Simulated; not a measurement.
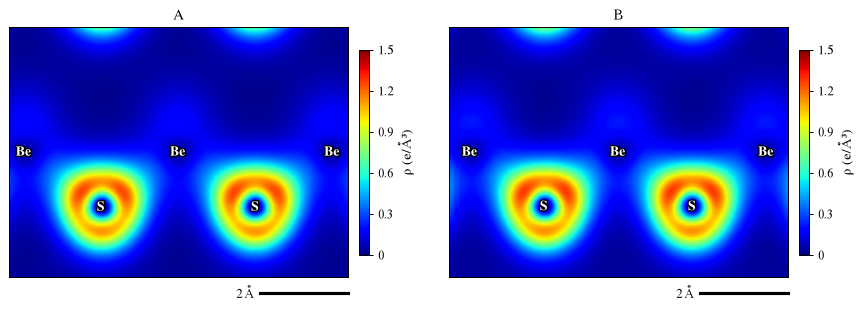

BeS. The valence electron density of two cells that differ in size and shape, on the (11̄0) plane of each (indices in the axes of the calculation cell), at one length scale and on one colour scale: A has 15.5 Å³ an atom and B 14.2.

The calculation used an electronic-structure code, DFT PBEsol, scalar-relativistic, plane waves, PAW.

In a PAW calculation such maps are meaningful between the atoms, not at the nuclei.

The larger cell:

```yaml
crystal:
  lattice:
    - [0.00000, 2.46756, 2.50743]
    - [2.50743, 0.00000, 2.50743]
    - [2.50743, 2.46756, 0.00000]
  atoms:
    - { symbol: Be, position: [0.00000, 0.00000, 0.00000] }
    - { symbol: S, position: [0.75000, 0.75000, 0.75000] }
```

The smaller cell: a = 3.381 Å, b = 3.514 Å, c = 3.381 Å, α = 58.69°, β = 62.61°, γ = 58.69°.

Q: What changes from the larger cell to the smaller?

A: From the larger cell to the smaller, the shortest Be–S contact goes from 2.16 to 2.10 Å, and the density at its midpoint from 0.61 to 0.67 e/Å³; the pressure goes from −7 to −0.1 GPa; the Kohn–Sham gap goes from 3.0 eV to 2.3 eV.

Of two timed runs behind this (PBEsol single point; inputs of 2 atoms), the shorter took 3.6 s of wall time and the longer 3.8 s, on one thread of Arm Neoverse V2. The hosts were shared, so the times are rough. The program was a development build.
